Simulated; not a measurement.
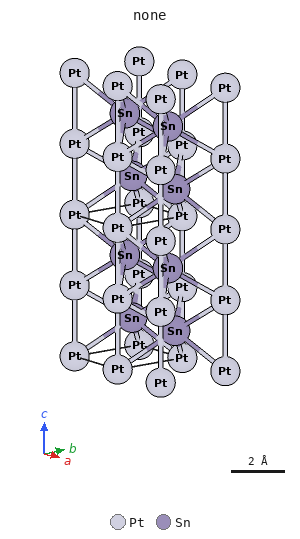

Solid SnPt (set up in P6_3/mmc), relaxed (cell and atoms) with several dispersion corrections. The picture shows the result with none. The picture is a ball-and-stick view of the cell of the calculation, repeated 2 × 1 × 2 with one cell outlined, seen slightly off an axis.

Computed with an electronic-structure code: PBEsol, built-in PAW. (plane-wave cutoff 420 eV; k-point mesh 8 × 8 × 5; occupations fermi-dirac; smearing width 0.05 eV; no spin polarisation; cell and atoms relaxed; force threshold 0.01 eV/Å)

```csv
dispersion correction,volume (Å³/atom),a (Å),c (Å)
D3(BJ),?,?,?
none,20.033,4.124,5.440
D3(BJ)-ATM,19.548,4.086,5.407
D4,19.703,4.099,5.418
```

### Estimate the missing row from the others, and compare with the calculation.

With D3(BJ) the volume is the smallest of the series, below D3(BJ)-ATM (19.548). The calculation gives 19.449 Å³/atom (a = 4.079 Å, c = 5.400 Å). In order of volume: D3(BJ) < D3(BJ)-ATM < D4 < none; the spread is 3.0 %.

Cost: 4 timed runs behind this (inputs of 4 atoms) took 14 to 16 s of wall time each, on 2 threads of Arm Neoverse V2. For example: PBEsol+D4 cell relaxation, 14 s; PBEsol cell relaxation, 16 s. The times give a sense of scale, and aren't a controlled comparison. The hosts were shared with other jobs. The program was a development build.
